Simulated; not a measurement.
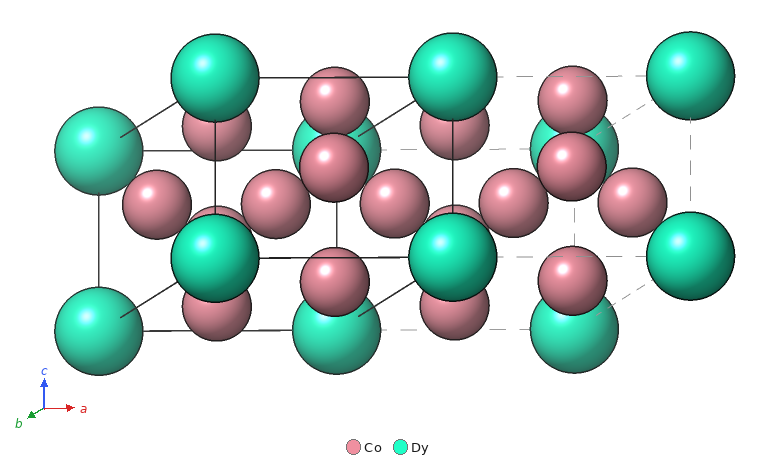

Shown here is a spheres-only view of the crystal, taken from a general direction. A 2×1×1 array of cells is drawn; the conventional unit cell has the solid edges. Cell: a = 4.926 Å, b = 4.926 Å, c = 3.988 Å, α = 90.00°, β = 90.00°, γ = 120.00°.

Notes on the structure:

- Its composition is DyCo5.
- It belongs to space group P6/mmm (No. 191) and has a primitive hexagonal lattice.
- Its structure type: CaCu₅ type.
- Counting shared atoms by their share gives 1 Dy, 5 Co, or 6 atoms.
- Each Dy atom is coordinated by 18 Co at about 2.8 to 3.2 Å.

Provenance: a structure as deposited in the Crystallography Open Database. Earlier steps of the study may have refined or changed the cell and positions. It was set up as input for a calculation with the program.

Timing: the run behind this (6 atoms in its input) was stopped at its time limit after 15 min of wall time on 2 threads (processor not recorded). The program was a development build.
